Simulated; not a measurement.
System: LiNbO₃, space group R-3c (No. 167), 10 atoms in the primitive cell, relaxed with r2SCAN.

Space group R-3c:H (No. 167). a = 5.184 Å, b = 5.184 Å, c = 13.689 Å, α = 90.00°, β = 90.00°, γ = 120.00°
```json
{"atom": "Li", "site": "6a", "symmetry": "32", "x": "0.3333", "y": "0.6667", "z": "0.4167"}
{"atom": "Nb", "site": "6b", "symmetry": "-3.", "x": "0.6667", "y": "0.3333", "z": "0.3333"}
{"atom": "O", "site": "18e", "symmetry": ".2", "x": "0.3785", "y": "0.0000", "z": "0.2500"}
```

PBE, built-in PAW set, no spin polarisation, no spin-orbit coupling, 6×6×6 k mesh, 420 eV cutoff.

What does the calculation give for the electronic structure?

There is a gap; over the k points computed it is 2.58 eV (indirect; the smallest direct gap on the k mesh is 2.68 eV). Within the window shown, the tallest peak of the filled states lies 0.5 eV under the valence-band top, at about 12 states per eV and cell.

LDA, GGA and most meta-GGA functionals understate gaps. The cell is at 4 GPa in this functional. The cell comes from a database of computed structures, and whether it is the stable form of this composition wasn't checked.

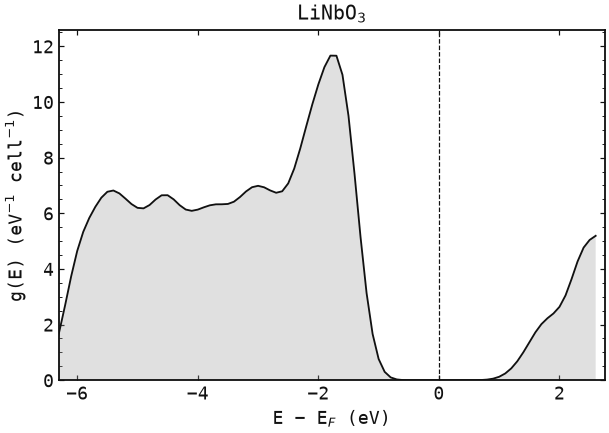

Density of states. Energies are counted from the Fermi level. The DOS curve is built from the levels of the k mesh with Gaussians 0.55 eV wide, which also blur the band edges; ripples of that width can come from the mesh.

The PBE band structure behind this (10 atoms in its input) took 3.9 s (wall time) on 4 threads of Arm Neoverse V2. The command was `dft run input.yaml --threads 4 --pin off --max-ram 6451MiB --backend cpu --events-out ev --progress --plain --runs-dir out`. The host was shared, and the program was a development build.
